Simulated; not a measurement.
MgSe

```cif
data_structure
_symmetry_space_group_name_H-M 'P 1'
_symmetry_Int_Tables_number 1
_cell_length_a 3.9631
_cell_length_b 3.9631
_cell_length_c 5.1563
_cell_angle_alpha 90.000
_cell_angle_beta 90.000
_cell_angle_gamma 90.000
_cell_volume 80.98
loop_
_atom_site_label
_atom_site_type_symbol
_atom_site_fract_x
_atom_site_fract_y
_atom_site_fract_z
_atom_site_occupancy
Mg1 Mg 0.00000 0.00000 0.00000 1
Mg2 Mg 0.50000 0.50000 0.50000 1
Se1 Se 0.50000 0.50000 0.00000 1
Se2 Se 0.00000 0.00000 0.50000 1
```

Space group I4/mmm; computed pressure about 3 GPa in this cell.

All numbers below come from DFT PBE, scalar-relativistic, plane waves, PAW.

The density is the valence pseudo-density of a PAW calculation; it isn't the true density close to the nuclei.

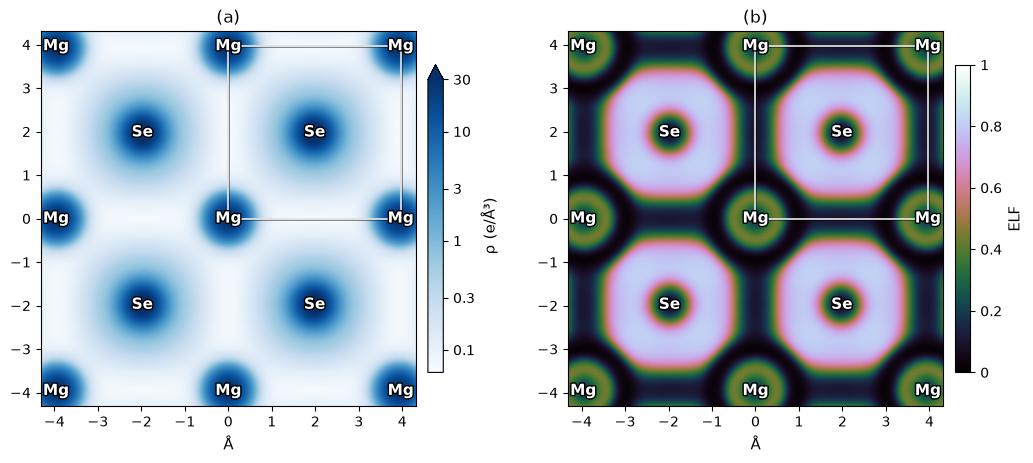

Figure 1. (a) valence pseudo-density; (b) electron localisation function on the (001) plane of the conventional cell.

> Interpret the plot.

The plane passes through Mg and Se nuclei.
Mg–Se (2.80 Å): ρ at the midpoint is about 0.23 e/Å³; the ELF is about 0.75 at the midpoint: an ionic contact with no shared pair.
Between the atoms the lowest density in this plane is 0.06 e/Å³.

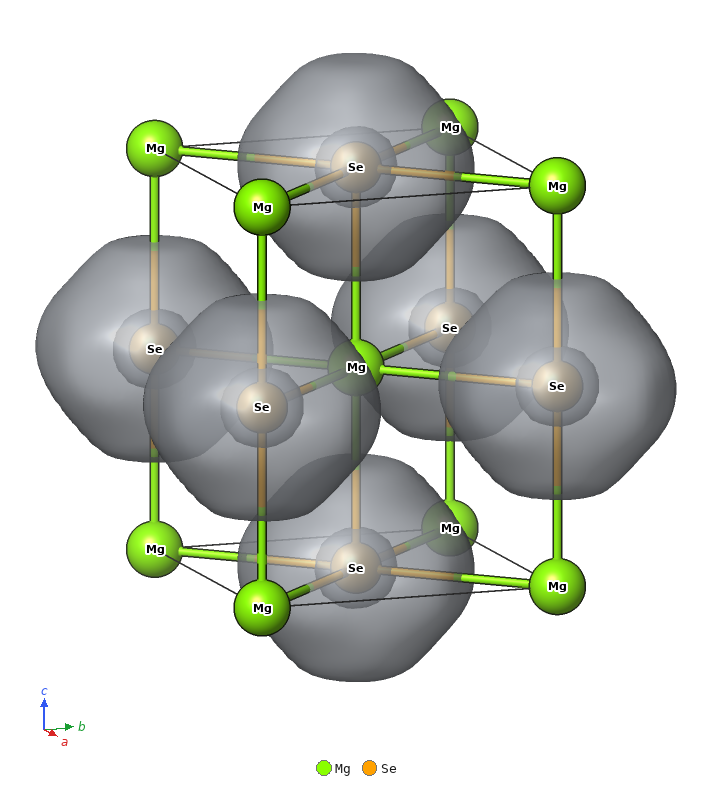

Figure 2. Isosurface of the ELF at 0.6 (grey), seen slightly off an axis. Only the valence region is drawn (cores and ρ < 0.01 e/Å³ removed). Sticks mark near contacts.

> Describe the localisation domains.

At this value the surface marks out two regions wrapped around Se (the valence shell of each), counted in one cell of 4 atoms. Any copies at cell faces, edges or corners count once.


Mg–Se (2.58 Å): the ELF is about 0.75 at the midpoint (a largely ionic contact).

> Does the calculation make it a metal, or give it a gap?

It is gapped, with a Kohn–Sham gap of 1.5 eV on the k-point mesh (the band edges may lie off the mesh, which would make the gap smaller).

Timing: a run of the PBE single point behind this (2 atoms in its input) took 4.7 s (wall time) on one thread of Arm Neoverse V1, with a peak memory of 0.34 GiB. Launch command: `dft run input.yaml --threads 1 --pin off --max-ram 2560MiB --backend cpu --events-out ev --progress --plain --runs-dir out`. The host was shared, so the time is rough. The program was a development build.
